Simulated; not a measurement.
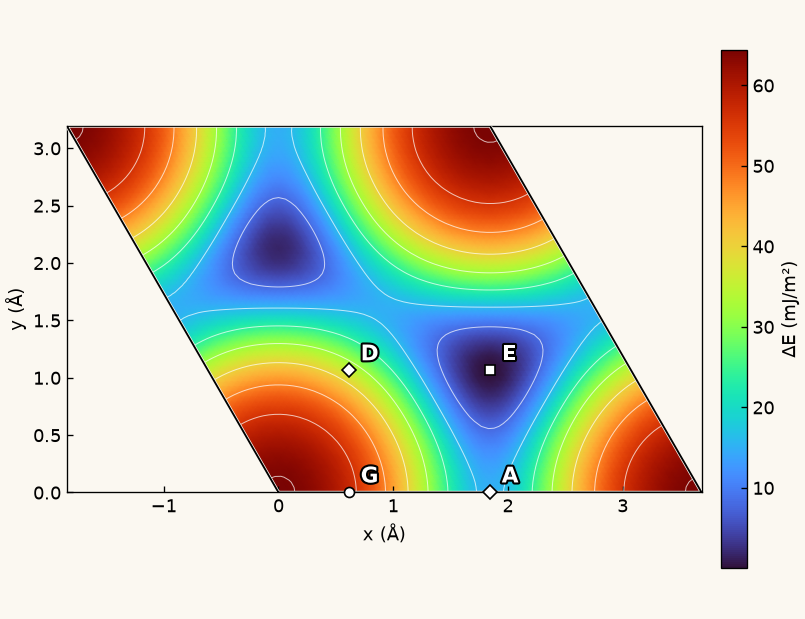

A bilayer of two YCl sheets (8 atoms in the cell). The upper layer of a bilayer is slid over the lower one; relaxed at each slide: the heights of all atoms; the origin of the map has Cl5 above Cl4. Places are given modulo a cell vector. The map is drawn in real space over the plane of the slide. The grid has 6 × 6 points; 10 points were computed and 26 follow by symmetry. Energies are in mJ/m², from the lowest grid point. Level of theory: DFT PBE+D3(BJ), scalar-relativistic, plane waves, PAW. Settings: cutoff 420 eV, k-mesh 9×9×1, gaussian smearing 0.1 eV, no spin polarisation.

The picture shows a smooth colour map with a few white contour lines, the outline of one cell of the plane, lettered points. Between grid points the surface is interpolated.

Question: Rank the lettered points by energy, lowest first.

Answer: E (0.0 mJ/m²), A (15.0 mJ/m²), D (35.5 mJ/m²), G (57.6 mJ/m²).

Question: What kind of point is each of A, D, E: minimum, saddle, maximum or slope?

Answer: A: saddle point; D: on a slope; E: minimum. (In these two coordinates alone; a stationary point may lie a little off the grid point.)

The run behind this (8 atoms in its input) needed 16 min on one thread of AMD EPYC 9R45 (Zen 5). Command: `dft run input.yaml --threads 1 --pin off --max-ram 3072MiB --backend cpu --events-out ev --progress --plain --runs-dir out`. The host was shared with other jobs. The program was a development build.
